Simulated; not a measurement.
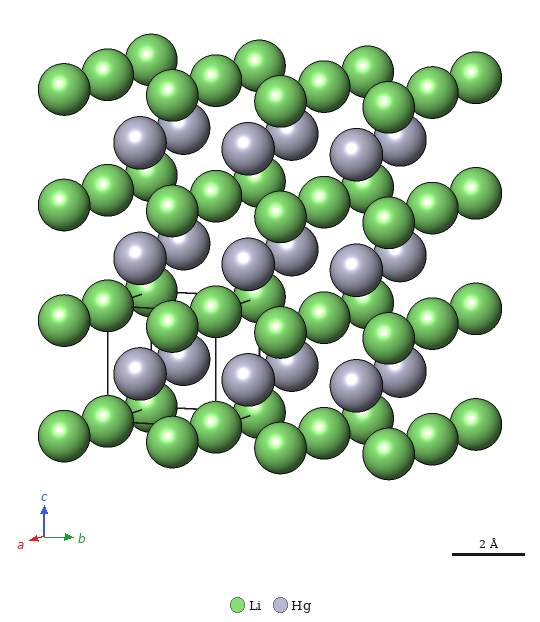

Figure 1. The input geometry (spheres-only view of the cell of the calculation, repeated 2 × 3 × 3, seen slightly off an axis).

# Phonon calculation of LiHg (part 1 of 2)

- system: LiHg (Pm-3m, 2 atoms in the cell)
- method: DFT PBEsol, scalar-relativistic, plane waves, PAW, no spin polarisation

The structure derives from an entry of the Crystallography Open Database. It belongs to a series of runs on one base structure; here: electron-phonon coupling, resistivity and closed forms of Tc.

### The program's output
```
Engine: dft, x86_64-unknown-linux-gnu
Pseudopotentials: kind: paw
Pseudopotential: Li, paw, valence charge 3, recommended cutoff 420 eV (normal), Li.paw
Pseudopotential: Hg, paw, valence charge 20, recommended cutoff 420 eV (normal), Hg.paw
Functional definition: PBEsol
  exchange = pbesol_x
  correlation = pbesol_c
Crystal: 16 atoms, lattice volume = 274.932 Å³
Basis set: ecut = 420 eV, 5449 PW (Γ), exchange–correlation on 90×90×90 points (8 copies of the dense FFT grid, shifted against one another)
Bands: 128, of which v1, the nominal top of the filled ones, is band 92 counted from 1 (91 counted from 0)
Symmetry: 384 space group operations
k-points: 10 of 125
Non-local potential: Li, projectors of the file, l = 0: 3, l = 1: 2, l = 2: 1
Non-local potential: Hg, projectors of the file, l = 0: 3, l = 1: 2, l = 2: 2, l = 3: 1
PAW form: soft (Blöchl's): semilocal exchange-correlation on the pseudo side does not see the compensation charge
PAW frozen core: Hg, regenerated for the run's functional, and the local potential with it (the file was generated under x = pbe(κ = 0.804, μ = 0.2195149727645171), c = pbe(β = 0.06672455060314922))
PAW one-centre angular grid: Li, 110 points (default); XC on 64 Gauss nodes
PAW one-centre angular grid: Hg, 590 points (default); XC on 64 Gauss nodes
Initial density: handed on by an earlier stage of this run
Initial wavefunctions: those handed on with the density
Functional: x = pbesol(κ = 0.804, μ = 0.12345679012345678), c = pbesol(β = 0.046)
SCF iter   1: F=—  HF=-110975.034250 eV  |F-HF|=—  |Δ(HF+E_count)|=         —  Δρ=3.71e-8  dr2=1.26e-12  ethr=1.00e-12  ⟨swp⟩=3.2  Hψ=3205  notcnv=0  defer=15
preconditioner: auto → Resta (q_TF=auto, 2.552 Å⁻¹)  ε∞=4.1  [insulator: Δε(μ)=0.286 eV  Ē_g=12.922 eV  σ=0.200 eV  W_gap=0.78  n_scr=80 (ndim 8)  ℏωp=22.8 eV  f_vac=0.000  D(μ)=2.64/eV (n_scr^D=6)  ε∞_Penn≈4.1]
SCF iter   2: F=-110975.034250 eV  HF=-110975.034250 eV  |F-HF|=8.73e-11  |Δ(HF+E_count)|=  4.37e-11  S|Δr|=    0.00e0  Δρ=2.15e-8  dr2=4.59e-13  ethr=1.00e-12  ⟨swp⟩=8.7  Hψ=3888  notcnv=0
SCF 1 converged in 2 iterations: F = -110975.034250 eV  dr2 = 4.59e-13
  greatest PAW one-centre occupation: 1.000 electrons in one spin orbital (limit 2), on the Hg atom at site 15 (counted from 0), in its partial waves of l = 0
phonons: the bands overlap, so this run is a metal and interpolates without the dipole-dipole term. If the crystal is really an insulator or semiconductor, its LO-TO splitting is missing
Symmetry: 8 space group operations
k-points: 18 of 125 (time reversal used)
iter 1 solved again at ethr=6.99e-9 eV; its pass at ethr=3.10e-3 eV (dr2=1.29e-5 eV) is discarded
SCF iter   1: F=—  HF=-110975.034246 eV  |F-HF|=—  |Δ(HF+E_count)|=         —  Δρ=4.15e-5  dr2=1.34e-5  ethr=6.99e-9  ⟨swp⟩=2.1  Hψ=7507  notcnv=0  defer=18
preconditioner: auto → Resta (q_TF=auto, 2.552 Å⁻¹)  ε∞=4.1  [insulator: Δε(μ)=0.285 eV  Ē_g=12.922 eV  σ=0.200 eV  W_gap=0.78  n_scr=80 (ndim 8)  ℏωp=22.8 eV  f_vac=0.000  D(μ)=2.64/eV (n_scr^D=6)  ε∞_Penn≈4.1]
SCF iter   2: F=—  HF=-110975.034243 eV  |F-HF|=—  |Δ(HF+E_count)|=   2.83e-6  S|Δr|=    0.00e0  Δρ=2.04e-5  dr2=2.52e-6  ethr=6.99e-9  ⟨swp⟩=2.0  Hψ=2004  notcnv=0  defer=18
SCF iter   3: F=—  HF=-110975.034243 eV  |F-HF|=—  |Δ(HF+E_count)|=   6.32e-7  S|Δr|=    0.00e0  Δρ=4.70e-6  dr2=8.87e-8  ethr=1.37e-9  ⟨swp⟩=2.1  Hψ=2670  notcnv=0  defer=18
SCF iter   4: F=—  HF=-110975.034243 eV  |F-HF|=—  |Δ(HF+E_count)|=   2.33e-8  S|Δr|=    0.00e0  Δρ=1.37e-6  dr2=7.24e-9  ethr=4.82e-11  ⟨swp⟩=2.2  Hψ=2816  notcnv=0  defer=18
SCF iter   5: F=—  HF=-110975.034243 eV  |F-HF|=—  |Δ(HF+E_count)|=   1.40e-9  S|Δr|=    0.00e0  Δρ=4.11e-7  dr2=3.68e-10  ethr=3.94e-12  ⟨swp⟩=2.0  Hψ=2867  notcnv=0  defer=18
SCF iter   6: F=—  HF=-110975.034243 eV  |F-HF|=—  |Δ(HF+E_count)|=  1.75e-10  S|Δr|=    0.00e0  Δρ=9.99e-8  dr2=1.84e-11  ethr=1.00e-12  ⟨swp⟩=1.0  Hψ=1827  notcnv=0  defer=18
SCF iter   7: F=-110975.034243 eV  HF=-110975.034243 eV  |F-HF|=0.00e0  |Δ(HF+E_count)|=    0.00e0  S|Δr|=    0.00e0  Δρ=1.55e-8  dr2=1.11e-12  ethr=1.00e-12  ⟨swp⟩=5.0  Hψ=7033  notcnv=0
SCF 2 converged in 7 iterations: F = -110975.034243 eV  dr2 = 1.11e-12
  greatest PAW one-centre occupation: 1.000 electrons in one spin orbital (limit 2), on the Hg atom at site 5 (counted from 0), in its partial waves of l = 0
Symmetry: 4 space group operations
k-points: 27 of 125 (time reversal used)
iter 1 solved again at ethr=8.29e-8 eV; its pass at ethr=3.10e-3 eV (dr2=1.53e-4 eV) is discarded
SCF iter   1: F=—  HF=-110975.034389 eV  |F-HF|=—  |Δ(HF+E_count)|=         —  Δρ=4.95e-5  dr2=4.74e-6  ethr=8.29e-8  ⟨swp⟩=2.3  Hψ=11180  notcnv=0  defer=27
SCF iter   2: F=—  HF=-110975.034242 eV  |F-HF|=—  |Δ(HF+E_count)|=   1.47e-4  S|Δr|=    0.00e0  Δρ=2.42e-5  dr2=1.07e-6  ethr=2.58e-9  ⟨swp⟩=2.0  Hψ=4914  notcnv=0  defer=27
SCF iter   3: F=—  HF=-110975.034242 eV  |F-HF|=—  |Δ(HF+E_count)|=   2.69e-7  S|Δr|=    0.00e0  Δρ=3.81e-6  dr2=3.68e-8  ethr=5.81e-10  ⟨swp⟩=2.0  Hψ=4136  notcnv=0  defer=27
SCF iter   4: F=—  HF=-110975.034242 eV  |F-HF|=—  |Δ(HF+E_count)|=   7.22e-9  S|Δr|=    0.00e0  Δρ=1.20e-6  dr2=3.93e-9  ethr=2.00e-11  ⟨swp⟩=2.0  Hψ=4331  notcnv=0  defer=27
SCF iter   5: F=—  HF=-110975.034242 eV  |F-HF|=—  |Δ(HF+E_count)|=  8.73e-11  S|Δr|=    0.00e0  Δρ=2.56e-7  dr2=2.51e-10  ethr=2.14e-12  ⟨swp⟩=2.0  Hψ=3043  notcnv=0  defer=27
SCF iter   6: F=—  HF=-110975.034242 eV  |F-HF|=—  |Δ(HF+E_count)|=  2.91e-11  S|Δr|=    0.00e0  Δρ=9.53e-8  dr2=2.49e-11  ethr=1.00e-12  ⟨swp⟩=1.0  Hψ=2739  notcnv=0  defer=27
SCF iter   7: F=-110975.034242 eV  HF=-110975.034242 eV  |F-HF|=2.91e-11  |Δ(HF+E_count)|=  2.91e-11  S|Δr|=    0.00e0  Δρ=2.24e-8  dr2=9.85e-13  ethr=1.00e-12  ⟨swp⟩=5.0  Hψ=12192  notcnv=0
SCF 3 converged in 7 iterations: F = -110975.034242 eV  dr2 = 9.85e-13
  greatest PAW one-centre occupation: 1.000 electrons in one spin orbital (limit 2), on the Hg atom at site 1 (counted from 0), in its partial waves of l = 0
Crystal: 2 atoms, lattice volume = 34.367 Å³
Basis set: ecut = 420 eV, 691 PW (Γ), exchange–correlation on 48×48×48 points (8 copies of the dense FFT grid, shifted against one another)
Bands: 16, of which v1, the nominal top of the filled ones, is band 12 counted from 1 (11 counted from 0)
Symmetry: 48 space group operations
k-points: 56 of 1000
Initial density: superposition of atomic densities (neutral atoms: chi_scale 0, normalization atom), corrected by the library's trained network
Initial wavefunctions: pseudopotential atomic-orbital guess
SCF iter   1: F=—  HF=-13871.880772 eV  |F-HF|=—  |Δ(HF+E_count)|=         —  Δρ=3.31e-3  dr2=3.65e-3  ethr=1.77e-3  ⟨swp⟩=4.8  Hψ=3969  notcnv=0
preconditioner: auto → none  [insulator: Δε(μ)=0.287 eV  Ē_g=13.069 eV  σ=0.200 eV  W_gap=0.78  n_scr=6 (ndim 8)  ℏωp=22.8 eV  f_vac=0.000  D(μ)=0.33/eV (n_scr^D=0)  ε∞_Penn≈4.1]
SCF iter   2: F=—  HF=-13871.879546 eV  |F-HF|=—  |Δ(HF+E_count)|=   1.23e-3  S|Δr|=    0.00e0  Δρ=1.31e-3  dr2=3.72e-4  ethr=1.59e-5  ⟨swp⟩=2.0  Hψ=1757  notcnv=0
SCF iter   3: F=—  HF=-13871.879314 eV  |F-HF|=—  |Δ(HF+E_count)|=   2.32e-4  S|Δr|=    0.00e0  Δρ=4.50e-4  dr2=4.71e-5  ethr=1.62e-6  ⟨swp⟩=2.0  Hψ=1465  notcnv=0
SCF iter   4: F=—  HF=-13871.879279 eV  |F-HF|=—  |Δ(HF+E_count)|=   3.48e-5  S|Δr|=    0.00e0  Δρ=1.35e-4  dr2=4.45e-6  ethr=2.05e-7  ⟨swp⟩=2.8  Hψ=1231  notcnv=0
SCF iter   5: F=—  HF=-13871.879290 eV  |F-HF|=—  |Δ(HF+E_count)|=   1.15e-5  S|Δr|=    0.00e0  Δρ=1.69e-5  dr2=5.99e-8  ethr=1.94e-8  ⟨swp⟩=2.1  Hψ=1226  notcnv=0
SCF iter   6: F=—  HF=-13871.879281 eV  |F-HF|=—  |Δ(HF+E_count)|=   9.14e-6  S|Δr|=    0.00e0  Δρ=1.38e-6  dr2=3.84e-10  ethr=2.60e-10  ⟨swp⟩=2.2  Hψ=1255  notcnv=0
SCF iter   7: F=-13871.879281 eV  HF=-13871.879281 eV  |F-HF|=7.28e-12  |Δ(HF+E_count)|=  1.31e-10  S|Δr|=    0.00e0  Δρ=7.35e-8  dr2=7.21e-13  ethr=1.00e-12  ⟨swp⟩=2.8  Hψ=1859  notcnv=0
SCF 4 converged in 7 iterations: F = -13871.879281 eV  dr2 = 7.21e-13
NSCF: frozen V_eff on 286 k-points
SCF converged after 2 iterations
Stability not checked: this state was not tested for a lower state beside it, because cold or Methfessel-Paxton smearing, or corrected tetrahedra, fill the levels in a way that the test cannot read (fill_not_monotonic; see scf.lower_state_search)
Free energy (F): -110975.034250 eV
Harris-Foulkes:  -110975.034250 eV  (|F-HF|=8.73e-11)
Internal energy: -110975.034538 eV  (E = F + TS)
E sigma→0 (E₀):  -110975.034322 eV
Entropy (-TS):   0.000288 eV (0.018 meV/atom)
Fermi energy:    11.599741 eV
--- Per-component energies (eV) ---
  E_band       = -4175.191288
  E_kinetic    = 5014.311551
  E_local      = -23647.984341  (includes V_loc(G=0)·N_el)
  E_nonlocal   = 330.507264
  E_hartree    = 9990.296327
  E_xc         = -1845.580808
  E_vxc        = -2215.845576  (∫ρ·V_xc dr)
  E_paw        = -78555.710001  (= ΣΔE_a)
  E_vpaw       = -3636.779916  (= ΣTr[D̂ρ^β])
  E_aug_tail   = 0.007067  (compensation charges beyond the density's cutoff)
  E_ewald      = -22263.510808
  E_core_change = 2.629210  (= ΣΔE_core)
  E_smearing   = 0.000288  (= −TS)
  E_closure    = -0.000000  (closes the sum)
  Σ components = -110975.034250   (vs F -110975.034250, Δ=0.00e0)
--- Forces (eV/Å), atoms counted from 1 ---
  atom   1  Li    -0.00000000     0.00000000     0.00000000
  atom   2  Hg    -0.00000000     0.00000000     0.00000000
  atom   3  Li     0.00000000     0.00000000     0.00000000
  atom   4  Hg    -0.00000000     0.00000000    -0.00000000
  atom   5  Li     0.00000000     0.00000000     0.00000000
  atom   6  Hg    -0.00000000     0.00000000    -0.00000000
  atom   7  Li     0.00000000    -0.00000000     0.00000000
  atom   8  Hg    -0.00000000     0.00000000     0.00000000
  atom   9  Li    -0.00000000    -0.00000000    -0.00000000
  atom  10  Hg     0.00000000     0.00000000     0.00000000
  atom  11  Li    -0.00000000    -0.00000000    -0.00000000
  atom  12  Hg    -0.00000000     0.00000000     0.00000000
  atom  13  Li    -0.00000000    -0.00000000    -0.00000000
  atom  14  Hg     0.00000000     0.00000000    -0.00000000
  atom  15  Li     0.00000000    -0.00000000    -0.00000000
  atom  16  Hg     0.00000000     0.00000000     0.00000000
  max |Σ_I F_I| component: 8.55e-28 eV/Å
--- Band table (eV; the first three rows and the last of 10) ---
  k-point 0: bands = ["-103.8419", "-103.8416", "-103.8416", "-103.8416", "-103.8412", "-103.8412", "-103.8412", "-103.8409", "-52.2168", "-52.2168", "-52.2168", "-52.2155", "-52.2155", "-52.2155", "-52.2155", "-52.2155", "-52.2155", "-52.2143", "-52.2143", "-52.2143", "-52.2004", "-52.2004", "-52.2004", "-52.1993", "-52.1993", "-52.1993", "-52.1993", "-52.1993", "-52.1993", "-52.1981", "-52.1981", "-52.1981", "-34.0056", "-34.0014", "-34.0014", "-34.0014", "-33.9982", "-33.9982", "-33.9982", "-33.9946", "3.1524", "3.5448", "3.5448", "3.5743", "3.5743", "3.5743", "3.6239", "3.6239", "3.6239", "3.6649", "3.6649", "3.6649", "3.6794", "3.6794", "3.6794", "3.8481", "3.8481", "3.8481", "4.3621", "4.3621", "4.3621", "4.3621", "4.3621", "4.3621", "4.4617", "4.4617", "4.4617", "4.4617", "4.4617", "4.4617", "4.8315", "4.8315", "4.8315", "4.8755", "4.8755", "4.8755", "5.3044", "5.3044", "5.3044", "5.3312", "5.3312", "6.9785", "6.9785", "6.9785", "9.0063", "9.0063", "9.0063", "9.8557", "9.8557", "9.8557", "10.4307", "10.4307", "10.4307", "10.4307", "10.4307", "10.4307", "12.8874", "14.0087", "14.0087", "14.0087", "16.8128", "16.8128", "16.8128", "16.8990", "16.8990", "16.8990", "17.1630", "17.1630", "17.1630", "20.0928", "21.1068", "21.1068", "21.1068", "21.1068", "21.1068", "21.1068", "21.5825", "21.5825", "21.5825", "21.9036", "21.9036", "21.9036", "21.9036", "21.9036", "21.9036", "21.9414", "21.9414", "21.9414"]
```

Run time: the PBEsol phonon run behind this took 30 s on 8 threads of Intel Xeon at 2.7 GHz, with a peak memory of 2 GiB. Command: `dft run input.yaml --threads 8 --pin off --max-ram 15360MiB --backend cpu --events-out ev --progress --plain --runs-dir out`. The host was shared, and the program was a development build.
